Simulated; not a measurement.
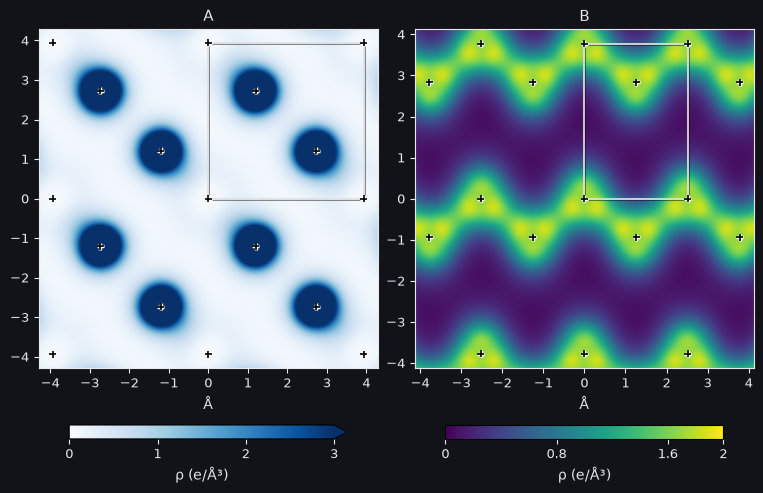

The valence pseudo-density of 2 systems, each on a plane through atoms (crosses mark nuclei in the plane).

Theory: DFT r2SCAN, scalar-relativistic, plane waves, PAW.

System 1: C, the (010) plane of the conventional cell. Space group I4₁/amd; changed on purpose from its base cell (strain +0.0600 x Voigt [0, 0, 1, 0, 0, 0], atoms carried along); computed pressure about −23 GPa in this cell.

```
C
1.0
     1.78014   -1.78014    0.00000
     1.78014    1.78014    0.00000
     0.00000    0.00000    3.77390
C
4
Direct
  0.50000 0.50000 0.00000
  0.00000 0.00000 0.50000
  0.50000 0.00000 0.25000
  0.00000 0.50000 0.75000
```

System 2: SiO2, the (001) plane of the conventional cell. Space group P4₂/mnm; a cell that goes back to a database of computed crystals (as listed there, or changed since), not necessarily the ambient phase; not relaxed (largest force 1.1 eV/Å).

```cif
data_structure
_symmetry_space_group_name_H-M 'P 1'
_symmetry_Int_Tables_number 1
_cell_length_a 3.9386
_cell_length_b 3.9386
_cell_length_c 3.0137
_cell_angle_alpha 90.000
_cell_angle_beta 90.000
_cell_angle_gamma 90.000
_cell_volume 46.75
loop_
_atom_site_label
_atom_site_type_symbol
_atom_site_fract_x
_atom_site_fract_y
_atom_site_fract_z
_atom_site_occupancy
Si1 Si 0.50000 0.50000 0.50000 1
Si2 Si 0.00000 0.00000 0.00000 1
O1 O 0.69389 0.69389 0.00000 1
O2 O 0.19389 0.80611 0.50000 1
O3 O 0.30611 0.30611 0.00000 1
O4 O 0.80611 0.19389 0.50000 1
```

Q: Match each panel to its system.

A: Panel A is system 2, SiO2: the plane holds Si and O. Si–O (1.71 Å): the density is about 1.1 e/Å³ at the midpoint. Panel B is system 1, C: the plane holds C. C–C (1.57 Å): ρ is about 1.6 e/Å³ halfway.

Timing: of two timed runs behind this (r2SCAN single point; inputs of 2 to 6 atoms), the shorter took 1.5 s of wall time and the longer 4.6 s, on one thread of Intel Xeon 6975P-C (Granite Rapids). Launch command: `dft run input.yaml --threads 1 --pin off --max-ram 2560MiB --backend cpu --events-out ev --progress --plain --runs-dir out`. The hosts were shared, and the program was a development build.
